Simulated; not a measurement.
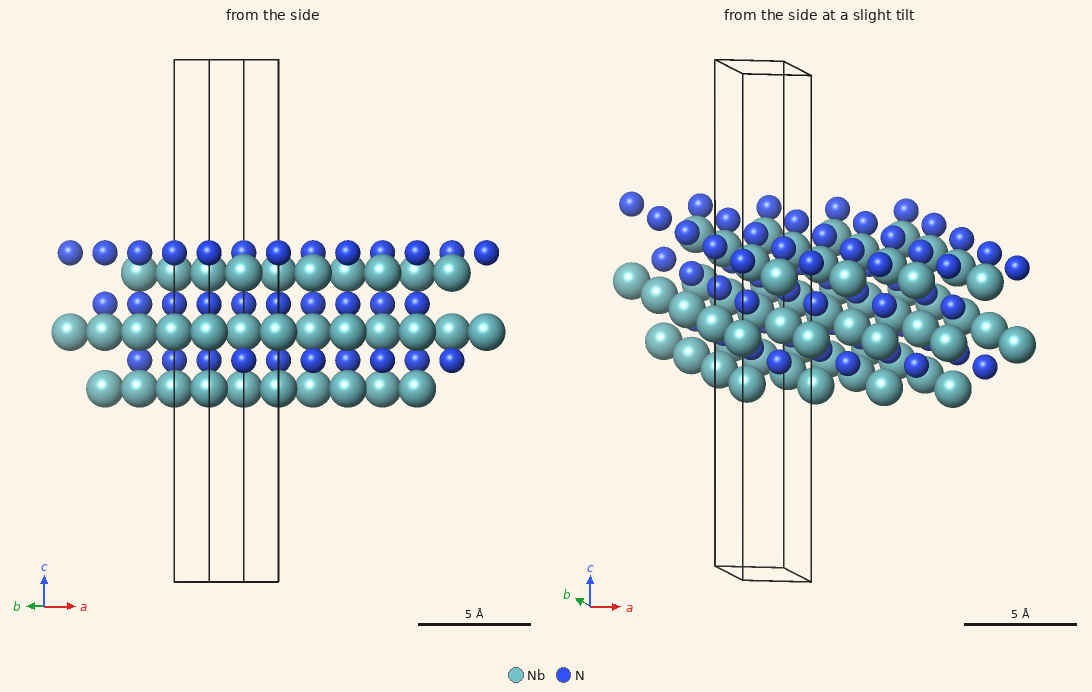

A spheres-only picture of a periodic slab, seen from the side and from the side at a slight tilt. The surface normal points up in side views; the box is the simulation cell. 4×4 cells are drawn in the plane, with atoms at the edges repeated.

The cell holds 3 Nb, 3 N. The slab was cut from bulk NbN (Fm-3m).

### With which atoms do the two faces end?

The top face ends in N, the bottom face in Nb. The faces differ, so the slab can carry a dipole.

### Estimate the thickness.

About 6 Å from the lowest to the highest atom, with about 17 Å of vacuum to the next image.

### What layers make up the slab, from top to bottom?

Six planes: N / Nb / N / Nb / N / Nb.

### Which lattice plane is parallel to the surface?

(1 1 1).

Results below were computed with DFT PBEsol, scalar-relativistic, plane waves, PAW; the settings were a cutoff energy of 420 eV, Brillouin-zone sampling on a 9×9×1 mesh, Gaussian smearing of 0.1 eV, no spin polarisation.

### What work functions does the calculation give?

5.71 eV at the top and 4.91 eV at the bottom.

The structure was taken from a structure based on an entry of the Crystallography Open Database, from which, or from its relaxed cell, a slab was cut. The atoms were relaxed in a fixed cell with DFT PBEsol, scalar-relativistic, plane waves, PAW, but for three held in place.

Some atoms or directions were held in place while the rest relaxed, and force components of up to 1.3 eV/Å remain.

Run time: a run of the PBEsol relaxation behind this (6 atoms in its input) took 31 s (wall time) on one thread of Arm Neoverse V2, with a peak memory of 0.4 GiB. The command was `dft run input.yaml --threads 1 --pin off --max-ram 2560MiB --backend cpu --events-out ev --progress --plain --runs-dir out`. The host was shared, so the time is rough. The program was a development build.
